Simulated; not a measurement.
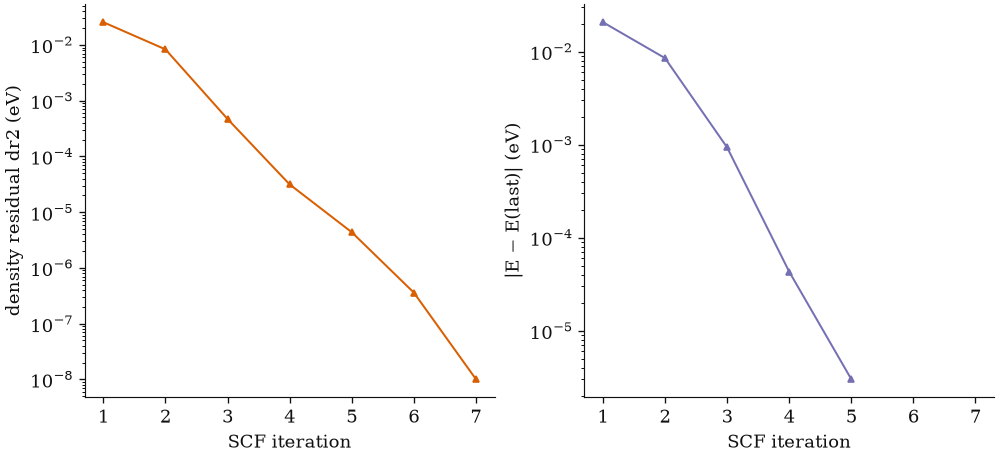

The plot shows the SCF iterations of a calculation: density residual dr2, distance of the Harris–Foulkes energy from its last value. Energy differences below 3 × 10⁻⁶ eV aren't drawn.

Rb (1 atom in the cell), run with an electronic-structure code.

```
crystal:
  lattice:
    - [-2.7584383, 2.7584383, 2.7584383]
    - [2.7584383, -2.7584383, 2.7584383]
    - [2.7584383, 2.7584383, -2.7584383]
  atoms:
    - { symbol: Rb, position: [0.0, 0.0, 0.0] }
basis:
  ecutwfc: 420
kpoints:
  mp_grid: { grid: [10, 10, 10] }
hamiltonian:
  xc: pbesol
  hubbard: { sites: [{ species: Rb, l: p, u_eff: 20.0 }] }
scf:
  occupations: { method: gaussian, width: 0.1 }
  max_iter: 60
output:
  forces: true
  eigenvalues: true
  stress: true
```

Launched with:
```bash
dft run input.yaml --threads 1 --pin off --max-ram 1331MiB --backend cpu --events-out ev --progress --plain --runs-dir out
```

**Did the calculation converge?**

The run converged; it took 7 iterations. The residual falls at every step.

**What is the residual at the start and at the end?**

It starts near 0.03 and ends near 10⁻⁸ eV.

**Is anything amiss with this input?**

The input holds a fault (an enormous or negative U). The SCF closed all the same, which doesn't make the results meaningful for the real system.

Timing: the run behind this took 5.7 s on one thread (processor not recorded). The program was a development build.
